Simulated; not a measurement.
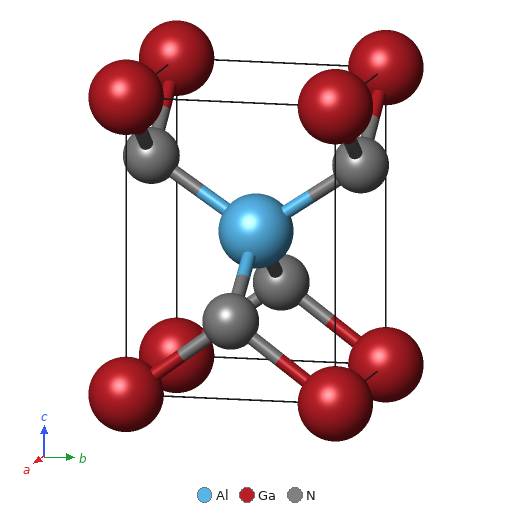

System: AlGaN₂, space group P-4m2 (No. 115). The picture shows the cell.

Input of the run:
```
crystal:
  lattice:
    - [3.0687479659, 0.0, 0.0]
    - [0.0, 3.0687479659, 0.0]
    - [0.0, 0.0, 4.3121283402]
  atoms:
    - { symbol: Al, position: [0.5, 0.5, 0.5] }
    - { symbol: Ga, position: [0.0, 0.0, 0.0] }
    - { symbol: "N", position: [0.5, 0.0, 0.738125979] }
    - { symbol: "N", position: [0.0, 0.5, 0.261874021] }
basis:
  ecutwfc: 420
kpoints:
  mp_grid: { grid: [8, 8, 6] }
hamiltonian:
  xc: pbe
scf:
  occupations: { method: fixed }
output:
  forces: true
  stress: true
  eigenvalues: true
  polarization: {}
elastic:
  mode: relaxed_ion
  stencil: two_point
```

Run as:
```bash
dft run input.yaml --threads 1 --pin off --max-ram 3072MiB --backend cpu --events-out ev --progress --plain --runs-dir out
```

How it was computed, with an electronic-structure code: proper piezoelectric stress tensor of an insulator from Berry phases at small strains, Voigt columns xx yy zz yz xz xy, Cartesian axes of the cell vectors; plane waves with PAW datasets, Γ-centred k mesh. Level: PBE, no spin polarisation.

wave cutoff 420 eV; k mesh 8×8×6; occupations fixed; pressure 22 GPa; ions relaxed; strain amplitude 0.002.

Describe the result: the piezoelectric tensor e in Voigt notation.

The largest components, equal in size at 0.913 C/m², are e31 and e32. Four components exceed 1 % of the largest: e15 = −0.850, e24 = 0.850, e31 = −0.913, e32 = 0.913 C/m².

```json
{"": "x", "xx": "0.000", "yy": "0.000", "zz": "0.000", "yz": "0.000", "xz": "-0.850", "xy": "0.000"}
{"": "y", "xx": "0.000", "yy": "0.000", "zz": "0.000", "yz": "0.850", "xz": "0.000", "xy": "0.000"}
{"": "z", "xx": "-0.913", "yy": "0.913", "zz": "0.000", "yz": "0.000", "xz": "0.000", "xy": "0.000"}
```

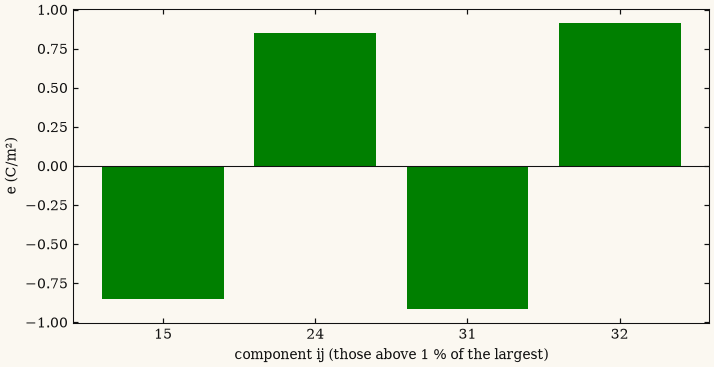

The PBE elastic-constant run behind this (4 atoms in its input) took 4.4 min (wall time) on one thread of Intel Xeon Platinum 8375C (Ice Lake), with a peak memory of 0.49 GiB. The host was shared, so the time is rough. The program was a development build.
